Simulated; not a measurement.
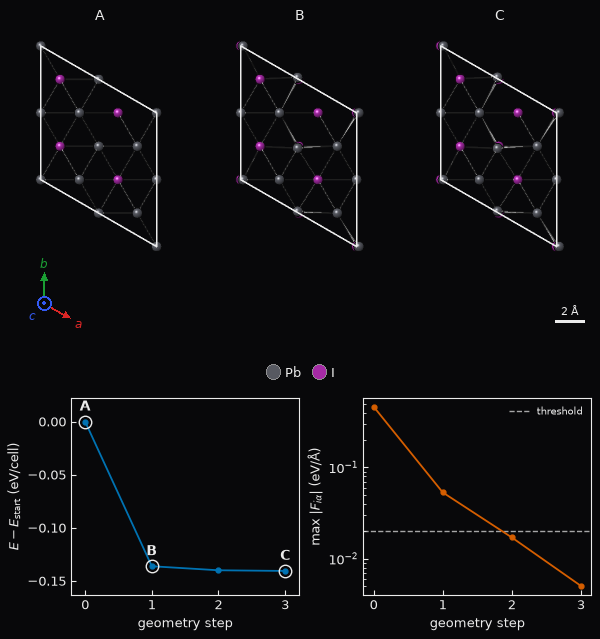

Frames of a relaxation of a defect cell of composition Pb$_{8}$I$_{15}$ (cell charge +1), marked on the history of the run. The picture is a ball-and-stick view of the cell of the calculation (origin shifted), seen along the c axis.

Case: I vacancy, atoms relaxed.

Method: DFT PBE, scalar-relativistic, plane waves, PAW.

The input:
```yaml
crystal:
  lattice:
    - [4.6824350866, -8.1102154731, 0.0]
    - [-9.3648701731, 0.0, 0.0]
    - [0.0, 0.0, -15.403737487]
  atoms:
    - { symbol: Pb, position: [0.1666666667, 0.3333333333, 0.999994541] }
    - { symbol: Pb, position: [0.6666666667, 0.3333333333, 0.999994541] }
    - { symbol: Pb, position: [0.1666666667, 0.8333333333, 0.999994541] }
    - { symbol: Pb, position: [0.6666666667, 0.8333333333, 0.999994541] }
    - { symbol: Pb, position: [0.3333333333, 0.1666666667, 0.499994541] }
    - { symbol: Pb, position: [0.8333333333, 0.1666666667, 0.499994541] }
    - { symbol: Pb, position: [0.3333333333, 0.6666666667, 0.499994541] }
    - { symbol: Pb, position: [0.8333333333, 0.6666666667, 0.499994541] }
    - { symbol: I, position: [0.1666666667, 0.3333333333, 0.6203074074] }
    - { symbol: I, position: [0.6666666667, 0.3333333333, 0.6203074074] }
    - { symbol: I, position: [0.1666666667, 0.8333333333, 0.6203074074] }
    - { symbol: I, position: [0.6666666667, 0.8333333333, 0.6203074074] }
    - { symbol: I, position: [0.3333333333, 0.1666666667, 0.1203074074] }
    - { symbol: I, position: [0.8333333333, 0.1666666667, 0.1203074074] }
    - { symbol: I, position: [0.3333333333, 0.6666666667, 0.1203074074] }
    - { symbol: I, position: [0.8333333333, 0.6666666667, 0.1203074074] }
    - { symbol: I, position: [0.0, 0.5, 0.3796980516] }
    - { symbol: I, position: [0.5, 0.0, 0.3796980516] }
    - { symbol: I, position: [0.0, 0.0, 0.3796980516] }
    - { symbol: I, position: [0.5, 0.5, 0.8796980516] }
    - { symbol: I, position: [0.0, 0.5, 0.8796980516] }
    - { symbol: I, position: [0.5, 0.0, 0.8796980516] }
    - { symbol: I, position: [0.0, 0.0, 0.8796980516] }
total_charge: 1
basis:
  ecutwfc: 420
kpoints:
  mp_grid: { grid: [3, 3, 2] }
hamiltonian:
  xc: pbe
scf:
  occupations: { method: gaussian, width: 0.05 }
output:
  forces: true
  stress: true
  eigenvalues: true
  write_density: true
  write_potential: true
  elf: true
  volumetric_format: npy
relax:
  adjacent_minimum: "off"
  f_tol: 0.02
  max_steps: 50
```

Command:
```bash
dft run input.yaml --threads 4 --pin off --max-ram 9216MiB --backend cpu --events-out ev --progress --plain --runs-dir out
```

### Describe the path.

Over 3 geometry steps the energy falls by 0.141 eV per cell of the calculation. Largest force component: 0.46 eV/Å at the start, 0.005 eV/Å at the end. The largest moves, 0.20 Å, are those of Pb5, Pb7 and Pb8. Pb5 goes roughly along [−1 −3 1]. By element the largest moves are Pb 0.20 Å, I 0.14 Å. The lattice vectors keep their values. Some distances before and after: Pb5–I11 3.278 → 3.166 Å, Pb5–I18 3.278 → 3.237 Å, Pb6–I17 3.278 → 3.300 Å, Pb5–I10 3.278 → 3.257 Å. Among the angles between lasting bonds that change: Pb7–I12–Pb8 91.2° → 99.9°, I10–Pb8–I19 180.0° → 172.6°, Pb7–I17–Pb8 91.2° → 85.1°. The run took 5.2 min on 4 threads of Arm Neoverse V1, on a shared host, peak memory 4.8 GiB. From step 0 to 1: Pb atoms move most (0.16 Å), energy −0.136 eV per cell of the calculation. From step 1 to 3: I11 moves most (0.08 Å), energy −4.4 meV per cell of the calculation.

Limits of the set-up: the cell is charged, on a uniform background, and energies carry no finite-size correction.
